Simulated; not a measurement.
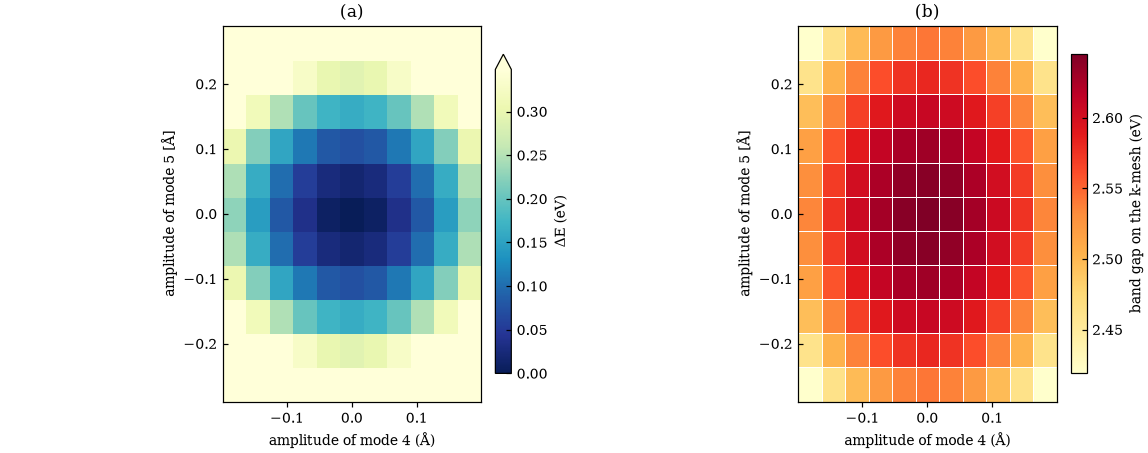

MgO2 (R-3m, No. 166; 6 atoms in the cell). The energy is mapped over two normal modes frozen in (zone-centre modes of the 6-atom cell of this scan, which folds in the wave vector (0, 1/2, 1/2) of the primitive cell). The first coordinate is: amplitude of mode 4 (186 cm⁻¹), largest displacement; the second: amplitude of mode 5 (219 cm⁻¹), largest displacement. Nothing is relaxed (the cell and all other modes fixed). The grid has 11 × 11 points; 36 points were computed and 85 follow by symmetry. Points are written as (first, second). Energies: eV per cell, counted from the lowest grid point. Method: DFT LDA, scalar-relativistic, plane waves, PAW. Settings: cutoff 520 eV, k-mesh 8×6×6 in the order of the run's cell vectors, gaussian smearing 0.05 eV, no spin polarisation.

Panel (a) is the energy and panel (b) the computed band gap on the k-mesh on the same grid.

The picture shows one coloured cell a grid point, one colour for all values above the top of the scale.

### How does the band gap on the k-mesh vary over the map, and what is it at the lowest grid point?

It runs from 2.42 eV at (−0.181 Å, −0.263 Å) to 2.65 eV at (0.000 Å, 0.000 Å). At the lowest grid point, (0.000 Å, 0.000 Å), it is 2.65 eV.

PAW datasets: the set soft_1.

Time and hardware: the run behind this (6 atoms in its input) took 8.5 min of wall time on 2 threads of Arm Neoverse N1. The command was `dft run input.yaml --threads 2 --pin off --max-ram 4096MiB --backend cpu --events-out ev --progress --plain --runs-dir out`. The host was shared, and the program was a development build.
